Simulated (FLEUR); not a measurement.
# A series of single points on SnTe

System: SnTe (Fm-3m, 2 atoms in the cell).
Method: Kohn-Sham DFT of a periodic cell, PBE, all-electron, no spin polarisation (FLEUR MaX-R8.1 (patched build s14)).

The 7 runs differ only in the geometry, by an even scaling of the cell at fixed fractional positions. The structure derives from an entry of the Crystallography Open Database.

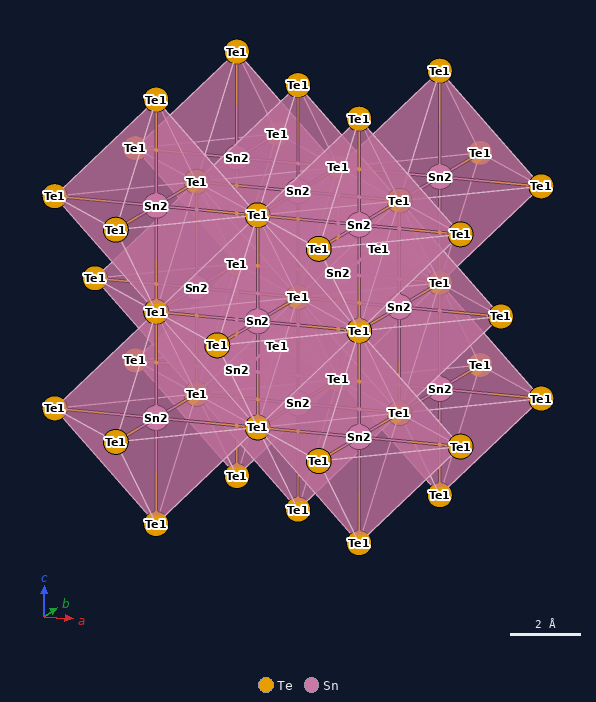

Figure 1. The structure of run 4 (polyhedral view of the cell 4 times as large as that of the calculation, set on its symmetry axes, seen slightly off an axis; polyhedra are completed across the faces of the cell; atoms are numbered from 1 in the order of the input).

### Input of run 4
```
<?xml version="1.0" encoding="UTF-8" standalone="no"?>
<fleurInput fleurInputVersion="0.39">
   <comment>
      SnTe                                                                                                
   </comment>
   <calculationSetup>
      <cutoffs Kmax="3.8" Gmax="11.8" GmaxXC="11.8" numbands="0"/>
      <scfLoop itmax="60" minDistance="0.00001" maxIterBroyd="15" imix="Anderson" alpha="0.05" precondParam="0.0" spinf="2.0"/>
      <coreElectrons ctail="T" frcor="F" kcrel="0" coretail_lmax="0"/>
      <xcFunctional name="pbe" relativisticCorrections="F"/>
      <magnetism jspins="1"/>
      <soc l_soc="F" theta="0.0" phi="0.0" spav="F"/>
      <expertModes spex="0" secvar="F"/>
      <geometryOptimization l_f="T" forcealpha="1.0" forcemix="BFGS" epsdisp="0.0005" epsforce="0.0002"/>
      <ldaU l_linMix="F" mixParam="0.05" spinf="1.0"/>
   </calculationSetup>
   <cell>
      <bzIntegration valenceElectrons="44.0" mode="hist" fermiSmearingEnergy="0.00183747">
         <kPointListSelection listName="default-1"/>
         <!-- k-points included here -->
         <xi:include xmlns:xi="http://www.w3.org/2001/XInclude" href="kpts.xml"> </xi:include>
      </bzIntegration>
      <!-- symmetry operations included here -->
      <xi:include xmlns:xi="http://www.w3.org/2001/XInclude" href="sym.xml"> </xi:include>
      <bulkLattice scale="1.0">
         <bravaisMatrix>
            <row-1>    0.0000000000000000     5.9542435596959100     5.9542435596959100</row-1>
            <row-2>    5.9542435596959100     0.0000000000000000     5.9542435596959100</row-2>
            <row-3>    5.9542435596959100     5.9542435596959100     0.0000000000000000</row-3>
         </bravaisMatrix>
      </bulkLattice>
   </cell>
   <atomSpecies>
      <species name="Tellurium (Te)" element="Te" atomicNumber="52">
         <mtSphere radius="2.66" gridPoints="879" logIncrement="0.015"/>
         <atomicCutoffs lmax="11" lnonsphr="8"/>
         <electronConfig flipSpins="F">
            <coreConfig>(1s1/2) (2s1/2) (2p1/2) (2p3/2) (3s1/2) (3p1/2) (3p3/2) (4s1/2) (3d3/2) (3d5/2)</coreConfig>
            <valenceConfig>(4p1/2) (4p3/2) (5s1/2) (4d3/2) (4d5/2) (5p1/2) (5p3/2)</valenceConfig>
            <stateOccupation state="(5p1/2)" spinUp="0.666667" spinDown="0.666667"/>
            <stateOccupation state="(5p3/2)" spinUp="1.333333" spinDown="1.333333"/>
         </electronConfig>
         <energyParameters s="5" p="5" d="5" f="4"/>
         <lo type="SCLO" l="1" n="4" eDeriv="0"/>
         <lo type="SCLO" l="1" n="4" eDeriv="1"/>
         <lo type="SCLO" l="2" n="4" eDeriv="0"/>
         <lo type="SCLO" l="2" n="4" eDeriv="1"/>
         <lo type="SCLO" l="0" n="5" eDeriv="2"/>
         <lo type="SCLO" l="3" n="4" eDeriv="2"/>
      </species>
      <species name="Tin (Sn)" element="Sn" atomicNumber="50">
         <mtSphere radius="2.66" gridPoints="879" logIncrement="0.015"/>
         <atomicCutoffs lmax="11" lnonsphr="8"/>
         <electronConfig flipSpins="F">
            <coreConfig>(1s1/2) (2s1/2) (2p1/2) (2p3/2) (3s1/2) (3p1/2) (3p3/2) (3d3/2) (3d5/2)</coreConfig>
            <valenceConfig>(4s1/2) (4p1/2) (4p3/2) (5s1/2) (4d3/2) (4d5/2) (5p1/2) (5p3/2)</valenceConfig>
            <stateOccupation state="(5p1/2)" spinUp="0.333333" spinDown="0.333333"/>
            <stateOccupation state="(5p3/2)" spinUp="0.666667" spinDown="0.666667"/>
         </electronConfig>
         <energyParameters s="5" p="5" d="4" f="4"/>
         <lo type="SCLO" l="0" n="4" eDeriv="0"/>
         <lo type="SCLO" l="1" n="4" eDeriv="0"/>
         <lo type="SCLO" l="1" n="4" eDeriv="1"/>
         <lo type="SCLO" l="2" n="4" eDeriv="2"/>
         <lo type="SCLO" l="3" n="4" eDeriv="2"/>
      </species>
   </atomSpecies>
   <atomGroups>
      <atomGroup species="Tellurium (Te)">
         <relPos label="                   1">1.000/2.000 1.000/2.000 1.000/2.000</relPos>
         <force calculate="T" relaxXYZ="TTT"/>
      </atomGroup>
      <atomGroup species="Tin (Sn)">
         <relPos label="                   2">.0000000000 .0000000000 .0000000000</relPos>
         <force calculate="T" relaxXYZ="TTT"/>
      </atomGroup>
   </atomGroups>
   <output dos="F" band="F" slice="F">
      <checks vchk="F" cdinf="F"/>
      <bandDOS minEnergy="-.5*Htr" maxEnergy="0.5*Htr" sigma="0.015" storeEVData="T"/>
      <vacuumDOS vacdos="F" integ="F" star="F" nstars="0" locx1="0.0" locy1="0.0" locx2="0.0" locy2="0.0" nstm="0" tworkf="0.0"/>
      <unfoldingBand unfoldBand="F" supercellX="1" supercellY="1" supercellZ="1"/>
      <plotting iplot="0" polar="F">
         <plot TwoD="T" vec1="  1.0  0.0  0.0" vec2="  0.0  1.0  0.0" vec3="  0.0  0.0  1.0" zero="  0.0  0.0  0.0" file="plot"/>
      </plotting>
      <chargeDensitySlicing numkpt="0" minEigenval="0.0" maxEigenval="0.0" nnne="0" pallst="F"/>
      <specialOutput eonly="F"/>
      <magneticCircularDichroism mcd="F" energyLo="-10.0" energyUp="0.0"/>
   </output>
  <!-- We include the file relax.xml here to enable relaxations (see documentation) -->
  <xi:include xmlns:xi="http://www.w3.org/2001/XInclude" href="relax.xml"> <xi:fallback/> </xi:include>
</fleurInput>
```

Command:
```bash
inpgen -f crystal.txt -profile fastHighL; fleur
```

Run 5 has the same physical settings and fractional positions; its lattice vectors (Å) are:
```
   0.000000    3.171717    3.171717
   3.171717    0.000000    3.171717
   3.171717    3.171717    0.000000
```

### Results, with one run withheld

```tsv
run	volume per atom (Å³)	free energy per atom, from the lowest run given (meV)	gap on the mesh (eV)
1	29.404	56.16	0.59
2	30.030	36.32	0.64
3	30.656	21.12	0.67
4	31.281	10.35	0.66
5	31.907	?	?
6	32.532	0.12	0.66
7	33.158	0.00	0.67
```

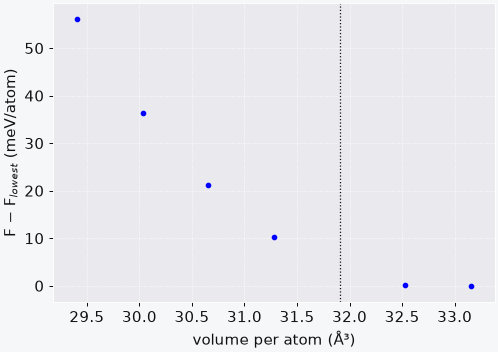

Figure 2. Free energy per atom of the runs given; the dotted line marks run 5.

Fit the runs given and predict run 5.

A cubic polynomial in V^(−2/3) (the Birch–Murnaghan form), fitted to the 6 runs given, misses them by at most 0.03 meV per atom. With x = V^(−2/3) − 0.10105 Å⁻², it reads F = 12.567 + 7198 x + 1.0032e+06 x² − 2.9275e+05 x³ (meV per atom). At run 5 it gives 3.44 meV per atom, and the run itself gives 3.55. The fit has its minimum at 32.863 Å³ per atom, where V d²F/dV² gives 41.4 GPa: the bulk modulus at this level, since symmetry fixes the shape and the positions. The gap on the mesh lies between 0.59 eV (run 1) and 0.67 eV (run 3); run 5 has 0.66 eV. These are gaps of this functional on this mesh, which can miss the band edges; they aren't the measured gap.

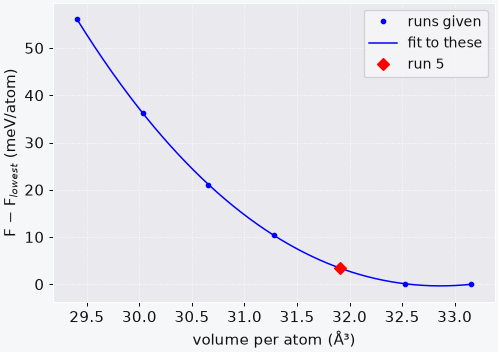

Figure 3. The fit and the withheld run.

### Output (run 5)
```
Welcome to FLEUR        (www.flapw.de)
      MaX-Release 8.1          (www.max-centre.eu)

 ========== k-point set info ==========
 Selected k-point list: default-1
 k-point list type: mesh
 7 x 7 x 7
 Number of k points: 20

 ------------Calculation Setup---------------------------
 Number of OMP-threads    :            1
 Number of basis functions:          495
 Approximate size of matrices (H+S) per k-point:         0.004 GB
 --------------------------------------------------------

 Iteration:     1   Distance:       4.56150232 me/bohr^3

 Iteration:     2   Distance:       4.26473478 me/bohr^3

 Iteration:     3   Distance:       1.82928526 me/bohr^3

 Iteration:     4   Distance:       0.68208066 me/bohr^3

 Iteration:     5   Distance:       0.52134178 me/bohr^3

 Iteration:     6   Distance:       0.05946400 me/bohr^3

 Iteration:     7   Distance:       0.04829812 me/bohr^3

 Iteration:     8   Distance:       0.01066743 me/bohr^3

 Iteration:     9   Distance:       0.00332920 me/bohr^3

 Iteration:    10   Distance:       0.00393921 me/bohr^3

 Iteration:    11   Distance:       0.00030033 me/bohr^3

 Iteration:    12   Distance:       0.00003584 me/bohr^3

 Iteration:    13   Distance:       0.00003748 me/bohr^3

 Iteration:    14   Distance:       0.00000400 me/bohr^3

 ********************************************************************
 Run finished successfully
 Stop message:
   all done
 ********************************************************************
```

Wall-clock times with 2 atoms in the input: PBE equation of state (6 runs), 20 to 23 s each; PBE single point, 33 s. They ran on one thread of Intel Xeon Platinum 8581C (Emerald Rapids). This isn't a like-for-like benchmark. The hosts were shared with other jobs, which can slow a run.
